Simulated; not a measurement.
# Calculations on CNO

**1. Relaxation**

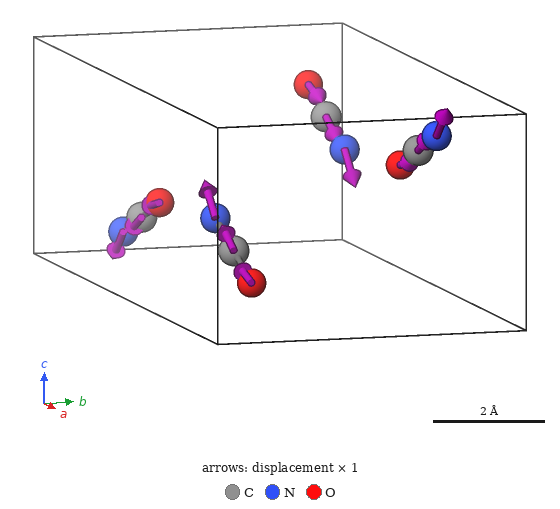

This is a relaxation of solid CNO (set up in Pnma). The starting structure is drawn; purple arrows show the displacements (the part carried along by the change of the cell is left out), at their true length.

A ball-and-stick model of the cell of the calculation, seen slightly off an axis.

All numbers below come from DFT PBE+D3(BJ), scalar-relativistic, plane waves, PAW.

The input:
```yaml
crystal:
  lattice:
    - [11.512933, 0.0, 0.0]
    - [0.0, 5.813432, 0.0]
    - [0.0, 0.0, 3.949227]
  atoms:
    - { symbol: C, position: [0.831474, 0.75, 0.777444] }
    - { symbol: C, position: [0.331474, 0.75, 0.722556] }
    - { symbol: C, position: [0.168526, 0.25, 0.222556] }
    - { symbol: C, position: [0.668526, 0.25, 0.277444] }
    - { symbol: "N", position: [0.931783, 0.75, 0.886096], spin: 0.29 }
    - { symbol: "N", position: [0.431783, 0.75, 0.613904], spin: 0.29 }
    - { symbol: "N", position: [0.068217, 0.25, 0.113904], spin: 0.29 }
    - { symbol: "N", position: [0.568217, 0.25, 0.386096], spin: 0.29 }
    - { symbol: O, position: [0.734659, 0.75, 0.669421], spin: 0.18 }
    - { symbol: O, position: [0.234659, 0.75, 0.830579], spin: 0.18 }
    - { symbol: O, position: [0.265341, 0.25, 0.330579], spin: 0.18 }
    - { symbol: O, position: [0.765341, 0.25, 0.169421], spin: 0.18 }
basis:
  ecutwfc: 420
kpoints:
  mp_grid: { grid: [4, 6, 10] }
hamiltonian:
  xc: pbe
  dispersion: d3bj
scf:
  occupations: { method: gaussian, width: 0.1 }
output:
  forces: true
  stress: true
  eigenvalues: true
  populations: true
  write_density: true
  write_potential: true
  elf: true
  volumetric_format: npy
magnetization:
  spin_polarized: true
relax:
  adjacent_minimum: "off"
  f_tol: 0.005
  max_steps: 80
  cell: { stress_tol: 0.05 }
```

Command:
```bash
dft run input.yaml --threads 4 --pin off --max-ram 9216MiB --backend cpu --events-out ev --progress --plain --runs-dir out
```

### What happened in the run?

Over 26 accepted moves (32 points after the start) the energy falls by 262 meV per atom. Largest force component left free by the constraints: 0.35 eV/Å at the start, 0.0037 eV/Å at the end. Pressure: −0.95 GPa at the start and 0.00 GPa at the end. The line search rejected the trial steps at points 9, 12 of the run, counted from 0. At 4 points the geometry stayed and the basis and grid were re-selected for the new cell (energy shift of 3.9 meV per atom at most each time). The largest moves relative to the cell, 0.92 Å, are those of N5, N6, N7 and N8. N5 goes along [1 0 3]. By element the largest moves are N 0.92 Å, O 0.88 Å, C 0.84 Å. Cell: a 11.513 → 11.414 Å (−0.9 %), b 5.813 → 4.081 Å (−29.8 %), c 3.949 → 3.771 Å (−4.5 %). Volume −33.6 %. Some distances before and after: C1–O9 1.193 → 1.165 Å, C1–N5 1.232 → 1.254 Å. The space group stays Pnma (No. 62). The run took 23 min on 4 threads of Arm Neoverse V1, on a shared host, peak memory 1.4 GiB.

**2. Dynamics**

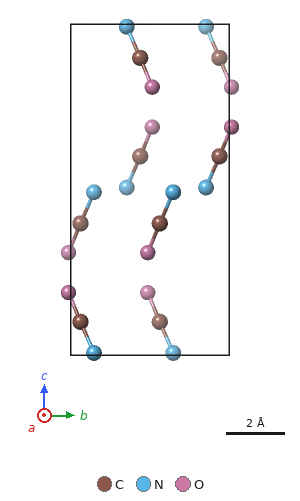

Starting frame of a dynamics run of a 24-atom cell of CNO (set up in Pnma). The picture is a ball-and-stick view of the simulation cell, seen along the a axis.

These are results of DFT PBE+D3(BJ), scalar-relativistic, plane waves, PAW, not measurements.

Input file:
```yaml
crystal:
  lattice:
    - [0.0, -4.0699426948, -3.742182969]
    - [0.0, 4.0699426948, -3.742182969]
    - [11.5004647361, 0.0, 0.0]
  atoms:
    - { symbol: C, position: [0.6882281495, 0.4382281495, 0.8986998496] }
    - { symbol: C, position: [0.1882281495, 0.9382281495, 0.8986998496] }
    - { symbol: C, position: [0.8117718505, 0.5617718505, 0.3986998496] }
    - { symbol: C, position: [0.3117718505, 0.0617718505, 0.3986998496] }
    - { symbol: C, position: [0.3117718505, 0.5617718505, 0.1013001504] }
    - { symbol: C, position: [0.8117718505, 0.0617718505, 0.1013001504] }
    - { symbol: C, position: [0.1882281495, 0.4382281495, 0.6013001504] }
    - { symbol: C, position: [0.6882281495, 0.9382281495, 0.6013001504] }
    - { symbol: "N", position: [0.1035312567, 0.8535312567, 0.9928506358] }
    - { symbol: "N", position: [0.6035312567, 0.3535312567, 0.9928506358] }
    - { symbol: "N", position: [0.8964687433, 0.6464687433, 0.4928506358] }
    - { symbol: "N", position: [0.3964687433, 0.1464687433, 0.4928506358] }
    - { symbol: "N", position: [0.8964687433, 0.1464687433, 0.0071493642] }
    - { symbol: "N", position: [0.3964687433, 0.6464687433, 0.0071493642] }
    - { symbol: "N", position: [0.1035312567, 0.3535312567, 0.5071493642] }
    - { symbol: "N", position: [0.6035312567, 0.8535312567, 0.5071493642] }
    - { symbol: O, position: [0.7642294939, 0.5142294939, 0.8103502458] }
    - { symbol: O, position: [0.2642294939, 0.0142294939, 0.8103502458] }
    - { symbol: O, position: [0.7357705061, 0.4857705061, 0.3103502458] }
    - { symbol: O, position: [0.2357705061, 0.9857705061, 0.3103502458] }
    - { symbol: O, position: [0.2357705061, 0.4857705061, 0.1896497542] }
    - { symbol: O, position: [0.7357705061, 0.9857705061, 0.1896497542] }
    - { symbol: O, position: [0.2642294939, 0.5142294939, 0.6896497542] }
    - { symbol: O, position: [0.7642294939, 0.0142294939, 0.6896497542] }
basis:
  ecutwfc: 420
kpoints:
  mp_grid: { grid: [4, 4, 2], shift: [0.5, 0.5, 0.5] }
hamiltonian:
  xc: pbe
  dispersion: d3bj
scf:
  occupations: { method: fermi_dirac, width: 0.05 }
  lower_state_search: "off"
  convergence: { dr2_threshold: 1.0e-07 }
output:
  forces: true
  stress: true
md:
  timestep: 2.0
  n_steps: 30
  ensemble: nvt_langevin
  temperature: 150.0
  initial_velocities: maxwell_boltzmann
  seed: 14771
  friction: 0.02
```

Command:
```bash
dft run input.yaml --threads 4 --pin off --max-ram 9216MiB --backend cpu --events-out ev --progress --plain --runs-dir out
```

Question: Predict how the run goes.

Answer: Over the second half the temperature averages 609 K (spread ±71 K). That is above the set 150 K, because the structure releases potential energy faster than the thermostat removes it. The potential energy still changes at the end, so equilibrium isn't shown. The potential energy in the second half lies on average 104 meV per atom below the first frame. The mean pressure there is 4.9 GPa. Root-mean-square distances from the starting positions over the second half, with the common drift of all atoms taken out: N 0.35 Å, O 0.17 Å, C 0.14 Å. The heavy atoms stay within a fraction of a molecule's size of their starting places; so short a run doesn't tell a liquid from a solid. Bond changes: 4 N–N bonds form between 30 fs and 40 fs.

Along the run (each row but the first and the last is the mean over the interval that it begins):

| time (fs) | potential energy (meV/atom) | T (K) | p (GPa) |
| --- | --- | --- | --- |
| 0.0 | 0.0 | 144 | 0.2 |
| 6.0 | 2.6 | 118 | 0.1 |
| 12.0 | 0.9 | 150 | -0.4 |
| 18.0 | -11.1 | 227 | 0.0 |
| 24.0 | -40.0 | 406 | 1.1 |
| 30.0 | -80.4 | 625 | 0.6 |
| 36.0 | -93.8 | 631 | 3.0 |
| 42.0 | -91.7 | 530 | 8.4 |
| 48.0 | -106.9 | 551 | 10.3 |
| 54.0 | -137.3 | 695 | 4.3 |
| 60.0 | -134.8 | 643 | -1.5 |

The paths of the atoms, magnified 2 times:

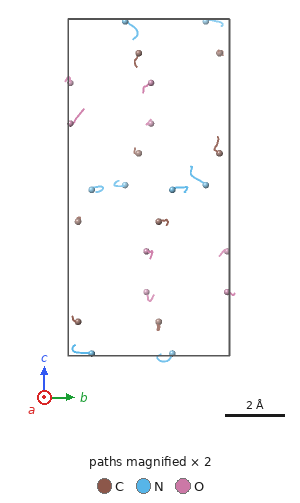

**3. Dynamics**

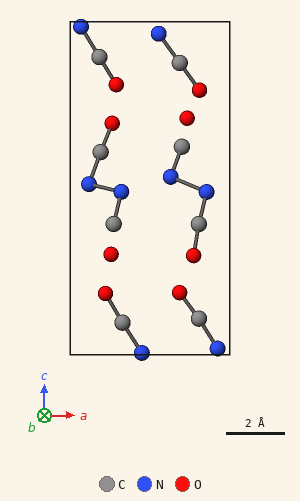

Starting frame of a dynamics run of a 24-atom cell of CNO. It starts from the last geometry of an earlier run, with fresh velocities. A ball-and-stick model of the simulation cell, seen along the b axis.

Level of theory: DFT PBE+D3(BJ), scalar-relativistic, plane waves, PAW.

Input file:
```yaml
crystal:
  lattice:
    - [0.0, -4.0699426948, -3.742182969]
    - [0.0, 4.0699426948, -3.742182969]
    - [11.5004647361, 0.0, 0.0]
  atoms:
    - { symbol: C, position: [0.68663757, 0.4289852371, 0.8759537596] }
    - { symbol: C, position: [0.1830243385, 0.9443205383, 0.8936881694] }
    - { symbol: C, position: [0.8063098622, 0.5807518607, 0.3923152842] }
    - { symbol: C, position: [0.272423597, 0.0596251957, 0.3925736587] }
    - { symbol: C, position: [0.3278152231, 0.5513939338, 0.0961600605] }
    - { symbol: C, position: [0.8069500035, 0.0396574979, 0.1081791969] }
    - { symbol: C, position: [0.1906616524, 0.4225299546, 0.6082467355] }
    - { symbol: C, position: [0.6997755524, 0.9279994587, 0.6244803931] }
    - { symbol: "N", position: [0.0677611354, 0.8968788916, 0.9846082316] }
    - { symbol: "N", position: [0.5548435021, 0.3737821287, 0.9636825393] }
    - { symbol: "N", position: [0.8548628945, 0.6837888676, 0.4886148445] }
    - { symbol: "N", position: [0.3203724901, 0.1548856581, 0.4889213168] }
    - { symbol: "N", position: [0.9235183481, 0.0918533278, 0.0185259389] }
    - { symbol: "N", position: [0.4489842084, 0.6058346931, 0.0052685856] }
    - { symbol: "N", position: [0.1177968239, 0.328640838, 0.5120512882] }
    - { symbol: "N", position: [0.6300630186, 0.8019700868, 0.5338453199] }
    - { symbol: O, position: [0.810209639, 0.4851688775, 0.7940997931] }
    - { symbol: O, position: [0.2889416147, -0.0058567875, 0.8107004276] }
    - { symbol: O, position: [0.7733741912, 0.4922713342, 0.2975580608] }
    - { symbol: O, position: [0.256119777, 0.9563660792, 0.3011850052] }
    - { symbol: O, position: [0.2210586908, 0.5043880187, 0.1838081446] }
    - { symbol: O, position: [0.6857297585, 1.0045028675, 0.1863042462] }
    - { symbol: O, position: [0.2631434189, 0.5104151028, 0.6946398953] }
    - { symbol: O, position: [0.7327510037, 0.0526149781, 0.7100273674] }
basis:
  ecutwfc: 420
kpoints:
  mp_grid: { grid: [4, 4, 2], shift: [0.5, 0.5, 0.5] }
hamiltonian:
  xc: pbe
  dispersion: d3bj
scf:
  occupations: { method: fermi_dirac, width: 0.05 }
  lower_state_search: "off"
  convergence: { dr2_threshold: 1.0e-07 }
output:
  forces: true
  stress: true
md:
  timestep: 2.0
  n_steps: 32
  ensemble: nvt_langevin
  temperature: 450.0
  initial_velocities: maxwell_boltzmann
  seed: 14772
  friction: 0.02
```

Launched with:
```bash
dft run input.yaml --threads 4 --pin off --max-ram 9216MiB --backend cpu --events-out ev --progress --plain --runs-dir out
```

> Predict how the run goes.

Over the second half the temperature averages 501 K (spread ±75 K). The potential energy still changes at the end, so equilibrium isn't shown. The potential energy in the second half lies on average 11.9 meV per atom below the first frame. The mean pressure there is 2.9 GPa. Root-mean-square distances from the starting positions over the second half, with the common drift of all atoms taken out: N 0.31 Å, O 0.23 Å, C 0.16 Å. The heavy atoms stay within a fraction of a molecule's size of their starting places; so short a run doesn't tell a liquid from a solid.

Along the run (each row but the first and the last is the mean over the interval that it begins):

```
time (fs)  potential energy (meV/atom)  T (K)  p (GPa)
      0.0                          0.0    431     -1.7
     10.0                          2.0    503      5.4
     20.0                         -3.0    448      6.5
     30.0                         -2.6    501      2.4
     40.0                        -11.9    556      0.6
     50.0                        -17.5    499      4.5
     60.0                        -14.9    434      5.5
```

The paths of the atoms:

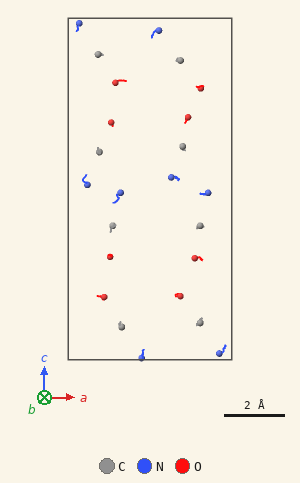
